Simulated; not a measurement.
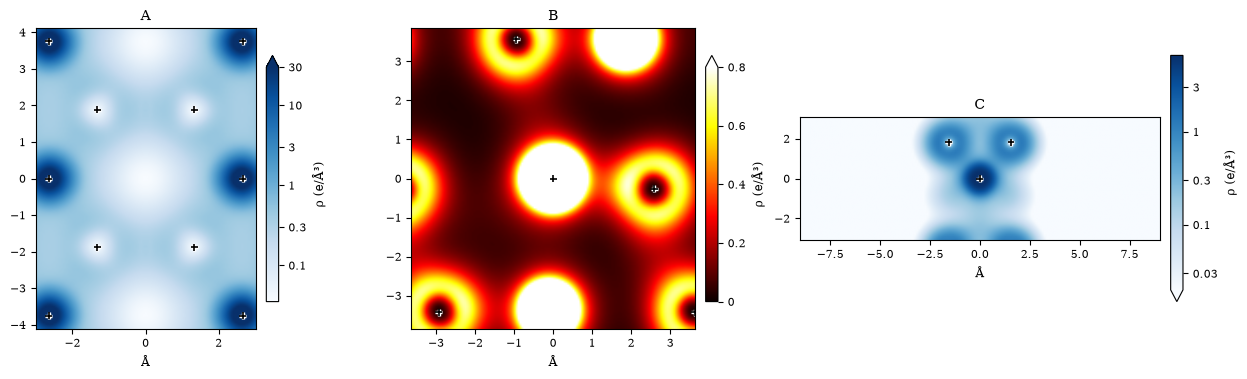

The valence pseudo-density of 3 systems, each on a plane through atoms (crosses mark nuclei in the plane).

The calculation used an electronic-structure code, DFT PBEsol, scalar-relativistic, plane waves, PAW.

System 1: InP (amorphous cell), the (010) plane of the calculation cell. 

```
In P
1.0
     6.49062   -0.02422    0.95663
    -0.08504    6.77470    0.80568
     0.95580    0.71595    7.17130
In P
6 6
Direct
  0.32668 0.94900 0.95596
  0.89954 0.64425 0.82336
  0.92878 0.77815 0.20246
  0.86426 0.24675 0.70628
  0.60169 0.49942 0.50267
  0.99752 0.30363 0.20988
  0.86066 0.93660 0.52779
  0.56597 0.25151 0.21590
  0.67027 0.02312 0.04277
  0.27131 0.24604 0.66879
  0.34308 0.04706 0.45956
  0.52319 0.83176 0.62641
```

System 2: CoSi$_{2}$, the (101) plane of the conventional cell. Space group Fm-3m; computed without spin polarisation.

```yaml
crystal:
  lattice:
    - [5.31248, 0.00000, 0.00000]
    - [0.00000, 5.31248, 0.00000]
    - [0.00000, 0.00000, 5.31248]
  atoms:
    - { symbol: Co, position: [0.00000, 0.00000, 0.00000] }
    - { symbol: Co, position: [0.50000, 0.50000, 0.00000] }
    - { symbol: Co, position: [0.50000, 0.00000, 0.50000] }
    - { symbol: Co, position: [0.00000, 0.50000, 0.50000] }
    - { symbol: Si, position: [0.25000, 0.25000, 0.25000] }
    - { symbol: Si, position: [0.75000, 0.75000, 0.25000] }
    - { symbol: Si, position: [0.75000, 0.25000, 0.75000] }
    - { symbol: Si, position: [0.25000, 0.75000, 0.75000] }
    - { symbol: Si, position: [0.75000, 0.25000, 0.25000] }
    - { symbol: Si, position: [0.25000, 0.75000, 0.25000] }
    - { symbol: Si, position: [0.25000, 0.25000, 0.75000] }
    - { symbol: Si, position: [0.75000, 0.75000, 0.75000] }
```

System 3: MoS$_{2}$, the (110) plane of the conventional cell. Space group P-6m2; a cell that goes back to a database of computed crystals (as listed there, or changed since), not necessarily the ambient phase; computed without spin polarisation.

```
CELL_PARAMETERS angstrom
3.14150 0.00000 0.00000
-1.57075 2.72062 0.00000
0.00000 0.00000 17.33730
ATOMIC_POSITIONS crystal
Mo 0.00000 0.00000 0.00000
S 0.33333 0.66667 0.08987
S 0.33333 0.66667 0.91013
```

**Match each panel to its system.**

Panel A is system 2, CoSi$_{2}$: the plane holds Co and Si. Co–Si (2.30 Å): the density is about 0.51 e/Å³ at the midpoint. Panel B is system 1, InP: the plane holds In and P. Panel C is system 3, MoS$_{2}$: the plane holds Mo and S. Mo–S (2.39 Å): the density is about 0.62 e/Å³ at the midpoint.

Wall time of the runs: PBEsol cell relaxation (2 runs, 3 atoms), 9.6 to 41 s each on 1 to 2 threads; PBEsol single point (12 atoms), 84 s on 2 threads. They ran on AMD EPYC 7R43 (Zen 3) or Arm Neoverse V2. Launch command of the longest: `dft run input.yaml --threads 2 --pin off --max-ram 5120MiB --backend cpu --events-out ev --progress --plain --runs-dir out`. This isn't a like-for-like benchmark. The hosts were shared, so the times are rough. The program was a development build.
